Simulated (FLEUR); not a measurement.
**Y: 5 runs along one coordinate**

System: Y (P6₃/mmc, 2 atoms in the cell).
Method: Kohn-Sham DFT of a periodic cell, LDA, all-electron, no spin polarisation (FLEUR MaX-R8.1 (later development tree)).

The 5 runs differ only in the geometry, by an even scaling of the cell at fixed fractional positions. The structure derives from an entry of the Crystallography Open Database.

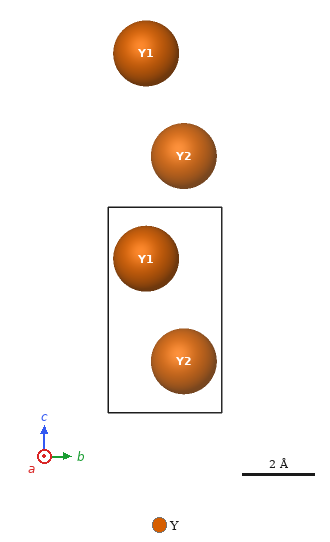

Figure 1. The structure of run 3 (spheres-only view of the cell of the calculation, repeated 1 × 1 × 2, along the a axis; atoms are numbered from 1 in the order of the input).

**Input of run 3**
```
<?xml version="1.0" encoding="UTF-8" standalone="no"?>
<fleurInput fleurInputVersion="0.39">
   <comment>
      Y                                                                                                   
   </comment>
   <calculationSetup>
      <cutoffs Kmax="4.1" Gmax="12.7" GmaxXC="12.7" numbands="0"/>
      <scfLoop itmax="60" minDistance="0.00001" maxIterBroyd="15" imix="Anderson" alpha="0.05" precondParam="0.0" spinf="2.0" sdNocoIR="T"/>
      <coreElectrons ctail="T" frcor="F" kcrel="0" coretail_lmax="0"/>
      <xcFunctional name="vwn" relativisticCorrections="F"/>
      <magnetism jspins="1"/>
      <soc l_soc="F" theta="0.0" phi="0.0" spav="F"/>
      <expertModes spex="0" secvar="F"/>
      <geometryOptimization l_f="F" forcealpha="1.0" forcemix="BFGS" epsdisp="0.00001" epsforce="0.00001"/>
      <ldaU l_linMix="F" mixParam="0.05" spinf="1.0"/>
   </calculationSetup>
   <cell>
      <bzIntegration valenceElectrons="22.0" mode="hist" fermiSmearingEnergy="0.00183747">
         <kPointListSelection listName="default-1"/>
         <!-- k-points included here -->
         <xi:include xmlns:xi="http://www.w3.org/2001/XInclude" href="kpts.xml"> </xi:include>
      </bzIntegration>
      <!-- symmetry operations included here -->
      <xi:include xmlns:xi="http://www.w3.org/2001/XInclude" href="sym.xml"> </xi:include>
      <bulkLattice scale="1.0">
         <bravaisMatrix>
            <row-1>    6.8925870668660396     0.0000000000000000     0.0000000000000000</row-1>
            <row-2>   -3.4462935334330198     5.9691554977712977     0.0000000000000000</row-2>
            <row-3>    0.0000000000000000     0.0000000000000000    10.8292645296327592</row-3>
         </bravaisMatrix>
      </bulkLattice>
   </cell>
   <atomSpecies>
      <species name="Yttrium (Y)" element="Y" atomicNumber="39">
         <mtSphere radius="2.66" gridPoints="879" logIncrement="0.014"/>
         <atomicCutoffs lmax="11" lnonsphr="8"/>
         <electronConfig flipSpins="F">
            <coreConfig>(1s1/2) (2s1/2) (2p1/2) (2p3/2) (3s1/2) (3p1/2) (3p3/2) (3d3/2) (3d5/2)</coreConfig>
            <valenceConfig>(4s1/2) (4p1/2) (4p3/2) (5s1/2) (4d3/2) (4d5/2)</valenceConfig>
            <stateOccupation state="(4d3/2)" spinUp="0.200000" spinDown="0.200000"/>
            <stateOccupation state="(4d5/2)" spinUp="0.300000" spinDown="0.300000"/>
         </electronConfig>
         <energyParameters s="5" p="5" d="4" f="4"/>
         <lo type="SCLO" l="0" n="4" eDeriv="0"/>
         <lo type="SCLO" l="1" n="4" eDeriv="0"/>
         <lo type="SCLO" l="1" n="4" eDeriv="1"/>
         <lo type="SCLO" l="2" n="4" eDeriv="2"/>
         <lo type="SCLO" l="3" n="4" eDeriv="2"/>
      </species>
   </atomSpecies>
   <atomGroups>
      <atomGroup species="Yttrium (Y)">
         <relPos label="                   1">-1.000/3.000 1.000/3.000 -1.000/4.000</relPos>
         <relPos label="                   2">1.000/3.000 -1.000/3.000 1.000/4.000</relPos>
         <force calculate="T" relaxXYZ="TTT"/>
      </atomGroup>
   </atomGroups>
   <output dos="F" band="F" slice="F">
      <checks vchk="F" cdinf="F"/>
      <bandDOS minEnergy="-.5*Htr" maxEnergy="0.5*Htr" sigma="0.015" storeEVData="T"/>
      <vacuumDOS vacdos="F" integ="F" star="F" nstars="0" locx1="0.0" locy1="0.0" locx2="0.0" locy2="0.0" nstm="0" tworkf="0.0"/>
      <unfoldingBand unfoldBand="F" supercellX="1" supercellY="1" supercellZ="1"/>
      <plotting iplot="0" polar="F">
         <plot TwoD="T" vec1="  1.0  0.0  0.0" vec2="  0.0  1.0  0.0" vec3="  0.0  0.0  1.0" zero="  0.0  0.0  0.0" file="plot"/>
      </plotting>
      <chargeDensitySlicing numkpt="0" minEigenval="0.0" maxEigenval="0.0" nnne="0" pallst="F"/>
      <specialOutput eonly="F"/>
      <moessbauerParams electricFieldGradient="T" isomerShift="T" coreHyperfine="T" valenceHyperfine="T"/>
      <magneticCircularDichroism mcd="F" energyLo="-10.0" energyUp="0.0"/>
   </output>
  <!-- We include the file relax.xml here to enable relaxations (see documentation) -->
  <xi:include xmlns:xi="http://www.w3.org/2001/XInclude" href="relax.xml"> <xi:fallback/> </xi:include>
</fleurInput>
```

Run 4 has the same physical settings and fractional positions; its lattice vectors (Å) are:
```
   3.695398    0.000000    0.000000
  -1.847699    3.200308    0.000000
   0.000000    0.000000    5.806011
```

**Results, with one run withheld**

| run | volume per atom (Å³) | free energy per atom, from the lowest run given (meV) |
| --- | --- | --- |
| 1 | 31.031 | 0.00 |
| 2 | 31.691 | 8.26 |
| 3 | 33.012 | 34.01 |
| 4 | 34.332 | ? |
| 5 | 34.992 | 92.37 |

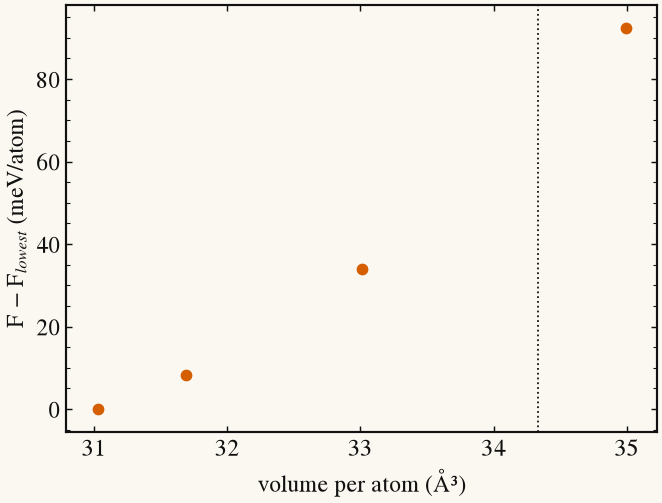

Figure 2. Free energy per atom of the runs given; the dotted line marks run 4.

Fit the runs given and predict run 4.

A quadratic polynomial in V^(−2/3) (the Birch–Murnaghan form), fitted to the 4 runs given, misses them by at most 0.09 meV per atom. With x = V^(−2/3) − 0.09794 Å⁻², it reads F = 25.273 − 10756 x + 9.5439e+05 x² (meV per atom). At run 4 it gives 70.69 meV per atom, and the run itself gives 70.57. The fit has no minimum inside this range.

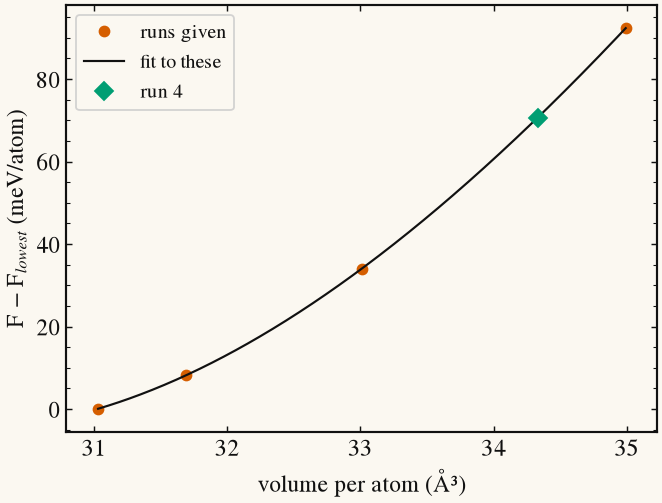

Figure 3. The fit and the withheld run.

**Output (run 4)**
```
Welcome to FLEUR        (www.flapw.de)
      MaX-Release 8.1          (www.max-centre.eu)

 ========== k-point set info ==========
 Selected k-point list: default-1
 k-point list type: mesh
 8 x 8 x 5
 Number of k points: 30

 ------------Calculation Setup---------------------------
 Number of MPI-tasks      :            1
 Number of PE/node        :            1
 Number of OMP-threads    :            1
 Most efficient MPI parallelization for:
           1           2           3           5           6          10          15          30
 Additional eigenvalue parallelization possible
 Number of basis functions:          624
 Approximate size of matrices (H+S) per k-point:         0.006 GB
 --------------------------------------------------------

 Iteration:     1   Distance:       2.18900181 me/bohr^3

 Iteration:     2   Distance:       2.04824035 me/bohr^3

 Iteration:     3   Distance:       0.82025869 me/bohr^3

 Iteration:     4   Distance:       0.15051866 me/bohr^3

 Iteration:     5   Distance:       0.11527864 me/bohr^3

 Iteration:     6   Distance:       0.01525973 me/bohr^3

 Iteration:     7   Distance:       0.01186770 me/bohr^3

 Iteration:     8   Distance:       0.00117803 me/bohr^3

 Iteration:     9   Distance:       0.00024816 me/bohr^3

 Iteration:    10   Distance:       0.00018405 me/bohr^3

 Iteration:    11   Distance:       0.00003172 me/bohr^3

 Iteration:    12   Distance:       0.00000317 me/bohr^3

 ********************************************************************
 Run finished successfully
 Stop message:
   all done
 ********************************************************************
```

Wall times with 2 atoms in the input: LDA equation of state (4 runs), 31 to 38 s each; LDA band structure, 40 s. They ran on one thread of Arm Neoverse V1. Launch command of the longest: `inpgen -f crystal.txt -profile fastHighL; fleur_MPI; fleur_MPI (bands)`. The times give a sense of scale, and aren't a controlled comparison. The hosts were shared with other jobs, which can slow a run.
